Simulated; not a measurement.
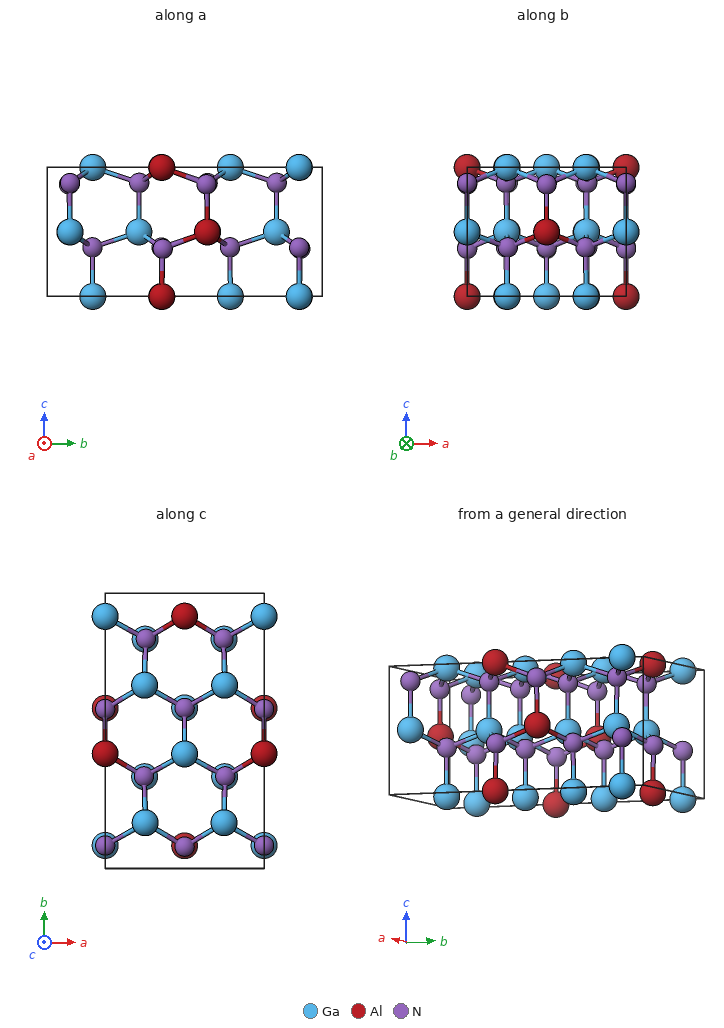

We look at a ball-and-stick model of the crystal along the a axis, along the b axis, along the c axis and from a general direction. Atoms at the boundary of the conventional unit cell (the box) are drawn once for each face, edge or corner they touch.

Treated as bonds: Al–N up to 2.39 Å, Ga–N up to 2.45 Å (cut-off distances).

The composition is AlGa₃N₄.

To which atoms is each Ga bonded?

Four N in a tetrahedral arrangement.

Is the bonded network molecular, chain-like, layered or three-dimensional?

The bonds build a three-dimensional framework.

It goes back to a structure listed in the Materials Project, with elements exchanged, so it need not be a known form of the compound. What is shown is the relaxed result from the program, DFT r2SCAN, scalar-relativistic, plane waves, PAW.

Timing: the r2SCAN cell relaxation behind this (16 atoms in its input) took 5.5 min of wall time on 2 threads of Arm Neoverse V2, with a peak memory of 1.2 GiB. The host was shared with other jobs. The program was a development build.
